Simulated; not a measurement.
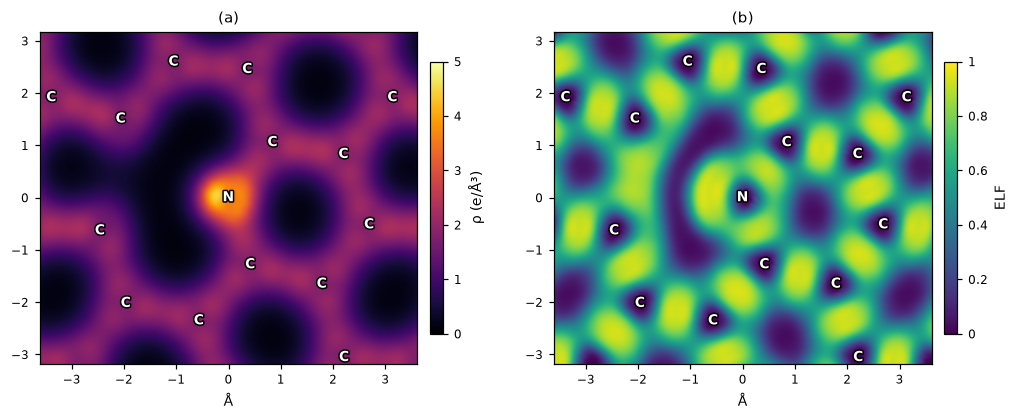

The picture shows: C₂₆N (cell with a defect). (a) valence pseudo-density; (b) ELF on the (001) plane of the calculation cell.

Computed without spin polarisation.

Method: DFT PBE, scalar-relativistic, plane waves, PAW.

Question: Interpret the plot.

Answer:
- Atoms in the plane: N and C.
- C–N (1.35 Å): the density is about 2.4 e/Å³ at the midpoint; the ELF peaks at about 0.90 between the atoms.
- C–C (1.38 Å): the density is about 2.2 e/Å³ at the midpoint; the ELF peaks at about 0.95 between the atoms.
- C–C (1.42 Å): ρ at the midpoint is about 2.1 e/Å³; the ELF peaks at about 0.95 between the atoms.
- C–C (1.47 Å): ρ at the midpoint is about 1.8 e/Å³; the ELF peaks at about 0.95 between the atoms.
- Between the atoms the lowest density in this plane is 0.12 e/Å³.

A run of the PBE relaxation behind this (27 atoms in its input) took 1.8 min of wall time on 4 threads of Arm Neoverse V1, with a peak memory of 1 GiB. The host was shared, so the time is rough. The program was a development build.
